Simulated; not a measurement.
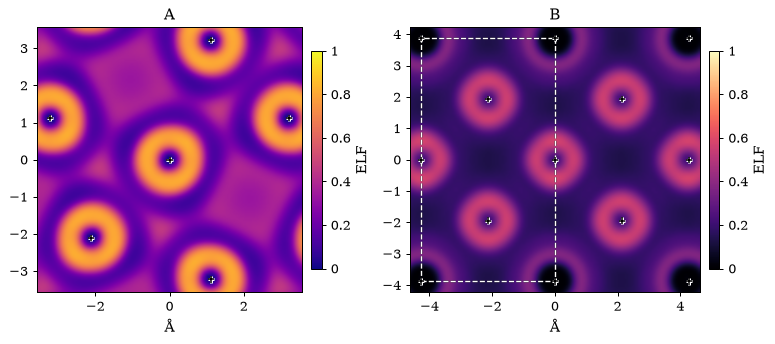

The ELF of 2 systems, each on a plane through atoms (crosses mark nuclei in the plane).

The calculation used an electronic-structure code, DFT PBEsol, scalar-relativistic, plane waves, PAW.

System 1: Zr₂Rh, the (001) plane of the conventional cell. Space group I4/mcm; computed without spin polarisation.

```cif
data_structure
_symmetry_space_group_name_H-M 'P 1'
_symmetry_Int_Tables_number 1
_cell_length_a 6.4518
_cell_length_b 6.4518
_cell_length_c 5.5340
_cell_angle_alpha 90.000
_cell_angle_beta 90.000
_cell_angle_gamma 90.000
_cell_volume 230.36
loop_
_atom_site_label
_atom_site_type_symbol
_atom_site_fract_x
_atom_site_fract_y
_atom_site_fract_z
_atom_site_occupancy
Zr1 Zr 0.16370 0.66370 0.00000 1
Zr2 Zr 0.66370 0.16370 0.50000 1
Zr3 Zr 0.33630 0.16370 0.00000 1
Zr4 Zr 0.83630 0.66370 0.50000 1
Zr5 Zr 0.83630 0.33630 0.00000 1
Zr6 Zr 0.33630 0.83630 0.50000 1
Zr7 Zr 0.16370 0.33630 0.50000 1
Zr8 Zr 0.66370 0.83630 0.00000 1
Rh1 Rh 0.00000 0.00000 0.25000 1
Rh2 Rh 0.50000 0.50000 0.75000 1
Rh3 Rh 0.00000 0.00000 0.75000 1
Rh4 Rh 0.50000 0.50000 0.25000 1
```

System 2: TlPd₃, the (010) plane of the conventional cell. Space group I4/mmm; changed on purpose from its base cell (volume × 1.10, shape and atoms relaxed); computed pressure about −12 GPa in this cell; computed without spin polarisation.

```yaml
crystal:
  lattice:
    - [4.27089, 0.00000, 0.00000]
    - [0.00000, 4.27089, 0.00000]
    - [0.00000, 0.00000, 7.76562]
  atoms:
    - { symbol: Tl, position: [0.00000, 0.00000, 0.00000] }
    - { symbol: Tl, position: [0.50000, 0.50000, 0.50000] }
    - { symbol: Pd, position: [0.00000, 0.50000, 0.25000] }
    - { symbol: Pd, position: [0.50000, 0.00000, 0.75000] }
    - { symbol: Pd, position: [0.50000, 0.00000, 0.25000] }
    - { symbol: Pd, position: [0.00000, 0.50000, 0.75000] }
    - { symbol: Pd, position: [0.00000, 0.00000, 0.50000] }
    - { symbol: Pd, position: [0.50000, 0.50000, 0.00000] }
```

Question: Match each panel to its system.

Answer: Panel A is system 1, Zr₂Rh: the plane holds Zr. Zr–Zr (2.99 Å): the ELF is about 0.20 at the midpoint (no localised pair shows between them). Panel B is system 2, TlPd₃: the plane holds Tl and Pd. Tl–Pd (2.89 Å): the ELF is about 0.20 at the midpoint: no localised pair shows between them.

Wall-clock times: PBEsol single point (6 atoms), 1.8 min; PBEsol fixed-volume relaxation (4 atoms), 2.5 min. They ran on one thread of Arm Neoverse V1. Launch command: `dft run input.yaml --threads 1 --pin off --max-ram 2560MiB --backend cpu --events-out ev --progress --plain --runs-dir out`. The times give a sense of scale, and aren't a controlled comparison. The hosts were shared, and the program was a development build.
